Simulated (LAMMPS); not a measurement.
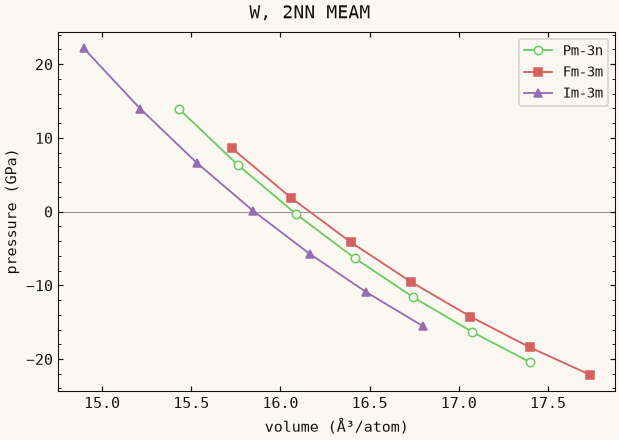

The figure shows the pressure against volume, with one curve for each structure, for W.

Computed with LAMMPS 22 Jul 2025 update 4: interatomic potential or force field; energies at scaled volumes of the given cell, shape and fractions fixed unless a setting frees them, counted from the fit's minimum, third-order Birch-Murnaghan fit.

Settings that differ: Pm-3n: method 2NN MEAM, potentials WL.meam; Fm-3m: method 2NN MEAM, potentials WL.meam; Im-3m: method MEAM, potentials library.meam.

Question: Order the curves by fitted equilibrium volume, smallest first.

Answer: Im-3m 15.852, Pm-3n 16.070, Fm-3m 16.159 Å³/atom.

Question: For Pm-3n: what does the pressure do across the range?

Answer: It falls from 13.93 GPa at volume 15.43 Å³/atom to −20.46 GPa at 17.40 Å³/atom, and changes sign near 16.07 Å³/atom.

Question: For Fm-3m: how does the pressure vary with volume?

Answer: It falls from 8.61 GPa at volume 15.73 Å³/atom to −22.13 GPa at 17.73 Å³/atom, and changes sign near 16.16 Å³/atom.

Timing: 3 timed runs behind this needed 0.08 to 0.24 s of wall time each, on one thread of various AMD EPYC and Arm Neoverse processors. Launch command: `lmp -in in.lammps -log none -nocite`. The hosts were shared with other jobs, which can slow a run.
